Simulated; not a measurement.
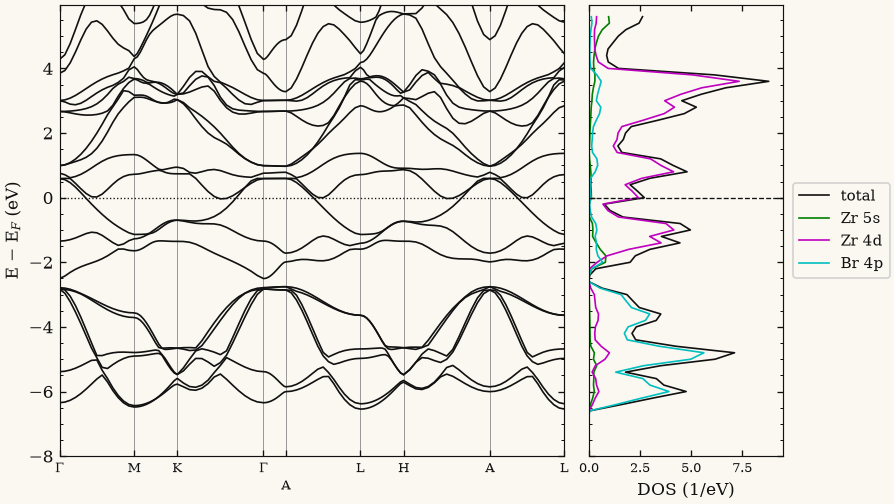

Band structure and density of states. Energies are counted from the Fermi level. The path runs straight from each named point to the next. The partial curves are projected on atomic shells.

> Which Bravais lattice do the labels of the path belong to?

A hexagonal (primitive) lattice: the path Γ–M–K–Γ–A–L–H–A–L runs through the special points of its Brillouin zone.

Structure: ZrBr, space group P-3m1 (No. 164), 4 atoms in the cell.

Method: DFT, PBEsol, all-electron LAPW, scalar-relativistic, no spin polarisation, 12×12×4 k mesh, Fermi-Dirac smearing of 0.08 eV.

> Does this material conduct, going by its bands?

A metal: bands cross the Fermi level along this path.

> Which levels at H lie nearest to the Fermi level?

At H the nearest levels lie 0.73 eV below and 0.87 eV above the Fermi level.

> By band count a gap could open at this filling. What closes it?

The last band that the electron count would fill rises to 0.59 eV above the Fermi level at A, leaving holes there, and the next band dips to 0.04 eV below it between K and Γ, holding electrons: an overlap of 0.63 eV.

> What is the density of states at the Fermi level?

The density of states at the Fermi level isn't well fixed here: it changes fast, and within 0.3 eV it runs from 0.75 to 2.7 per eV and cell.

Cost: the run behind this (4 atoms in its input) took 2.9 min of wall time on one thread of Arm Neoverse V1, with a peak memory of 0.69 GiB. Launch command: `dft run input.yaml --threads 1 --pin off --max-ram 4096MiB --backend cpu --events-out ev --progress --plain --runs-dir out`. The host was shared with other jobs. The program was a development build.
